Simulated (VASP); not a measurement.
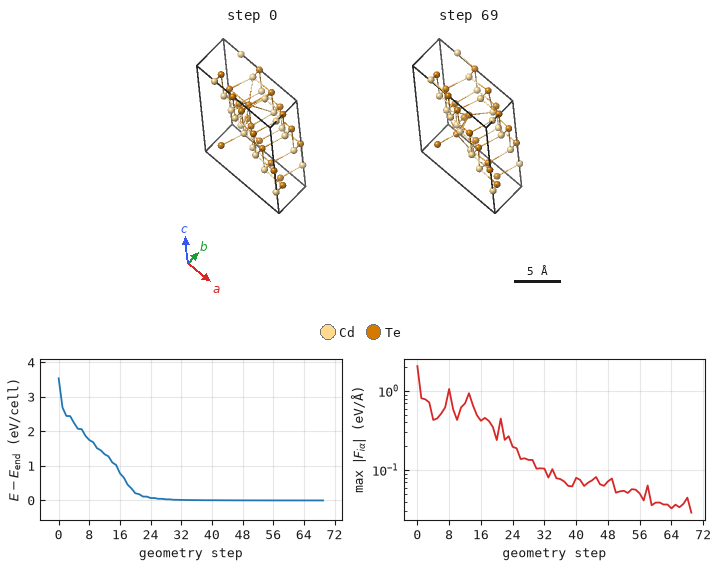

First and last geometry of a relaxation of a defect cell of composition Cd$_{16}$Te$_{17}$, with the history of the run. Style: ball-and-stick. Shown: the cell of the calculation (origin shifted), slightly off an axis.

The run lets the atoms move in a fixed cell.

Computed with Kohn-Sham DFT of a periodic cell, PBE, VASP PAW PBE potentials, recommended (VASP 6.6.1).

Input file:
```
SYSTEM = Cd16Te17
  PREC = Normal
  ENCUT = 450
  EDIFF = 1E-6
  ISMEAR = 0
  SIGMA = 0.01
  LREAL = Auto
  LASPH = .True.
  NELM = 80
  ALGO = Normal
  ISIF = 2
  LWAVE = .False.
  LCHARG = .False.
  GGA = PE
  IBRION = 2
  NSW = 70
  EDIFFG = -0.025
  ICORELEVEL = 1
  ISYM = 0
  LUSENCCL = .False.
```

Launched with:
```bash
cat potpaw_PBE.64/Cd/POTCAR potpaw_PBE.64/Te/POTCAR > POTCAR
mpirun -np 1 vasp_std > vasp.out
```

> Read the history and describe the run.

The relaxation stopped without meeting its thresholds, so the last structure isn't shown to be converged. After 69 geometry steps the energy has fallen by 3.539 eV per cell of the calculation. The largest force component goes from 2.1 to 0.029 eV/Å. The atom that moves furthest is a Te atom (1.52 Å roughly along [−3 −2 −3]). By element the largest moves are Te 1.52 Å, Cd 0.41 Å. The cell stays as it was. Some distances before and after: Cd–Te 2.913 → 4.722 Å, Te–Te 4.729 → 3.412 Å, Cd–Te 3.346 → 4.493 Å, Te–Te 2.879 → 3.888 Å. Near contacts open, among them: Cd–Te (3.35 → 4.49 Å). Bond angles that change, for instance: Cd–Te–Te 177.9° → 115.6°, Cd–Te–Te 56.7° → 114.8°, Te–Cd–Te 110.6° → 72.3°.

The PBE relaxation behind this (33 atoms in its input) lasted 2.1 h of wall time on one NVIDIA H100 GPU, with one MPI rank of AMD EPYC 7R13 (Zen 3). The host and GPU were shared, so the time is rough.
